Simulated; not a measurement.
```
Ti B
1.0
    -1.51602   -2.62583    0.00000
    -4.54806    2.62583    0.00000
     0.00000    0.00000  -20.94053
Ti B
12 24
Cartesian
  -2.2740 1.3129 -1.6059
  0.0000 0.0000 -12.0762
  -0.7580 -1.3129 -1.6059
  -3.0320 0.0000 -12.0762
  -2.2740 1.3129 -8.0529
  0.0000 0.0000 -18.5232
  -0.7580 -1.3129 -8.0529
  -3.0320 0.0000 -18.5232
  -2.2740 1.3129 -4.8295
  0.0000 0.0000 -15.2998
  -0.7580 -1.3129 -4.8295
  -3.0320 0.0000 -15.2998
  -0.7580 0.4376 -9.6645
  -3.0321 1.7506 -20.1347
  -3.7901 0.4376 -9.6645
  -1.5160 -0.8753 -20.1347
  -0.7580 0.4376 -6.4411
  -3.0321 1.7506 -16.9114
  -3.7901 0.4376 -6.4411
  -1.5160 -0.8753 -16.9114
  -0.7580 0.4376 -3.2177
  -3.0321 1.7506 -13.6880
  -3.7901 0.4376 -3.2177
  -1.5160 -0.8753 -13.6880
  -3.7900 2.1882 -9.6645
  -1.5160 0.8753 -20.1347
  -2.2740 -0.4376 -9.6645
  -4.5480 0.8753 -20.1347
  -3.7900 2.1882 -6.4411
  -1.5160 0.8753 -16.9114
  -2.2740 -0.4376 -6.4411
  -4.5480 0.8753 -16.9114
  -3.7900 2.1882 -3.2177
  -1.5160 0.8753 -13.6880
  -2.2740 -0.4376 -3.2177
  -4.5480 0.8753 -13.6880
```

Space group Fmm2; not relaxed (largest force 0.6 eV/Å); computed pressure about −4 GPa in this cell; computed without spin polarisation.

These are results of an electronic-structure code, DFT PBE, scalar-relativistic, plane waves, PAW, not measurements.

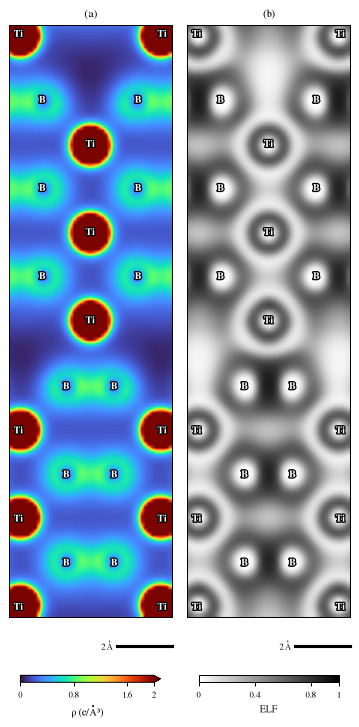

TiB$_{2}$. (a) valence charge density (pseudo); (b) electron localisation function on the (100) plane of the conventional cell.

In a PAW calculation such maps are meaningful between the atoms, not at the nuclei.

Q: Describe what can be read from this map.

A:
- Atoms in the plane: Ti and B.
- B–B (1.75 Å): ρ at the midpoint is about 0.83 e/Å³; the ELF peaks at about 0.90 between the atoms.
- Ti–B (2.38 Å): ρ is about 0.33 e/Å³ halfway; the ELF peaks at about 0.65 in the valence shell of B, 0.8 Å from its nucleus, and is about 0.25 at the midpoint.
- Ti–B (2.57 Å): ρ is about 0.25 e/Å³ halfway; the ELF peaks at about 0.70 in the valence shell of B, 0.9 Å from its nucleus, and is about 0.30 at the midpoint.
- Between the atoms the lowest density in this plane is 0.06 e/Å³.
- The features right at Ti lie inside the PAW spheres, where the map follows smoothed inner orbitals and isn't to be read closely.

Cost: the PBE single point behind this (9 atoms in its input) took 60 s of wall time on 2 threads of Arm Neoverse V1, with a peak memory of 0.93 GiB. Command: `dft run input.yaml --threads 2 --pin off --max-ram 4096MiB --backend cpu --events-out ev --progress --plain --runs-dir out`. The host was shared with other jobs. The program was a development build.
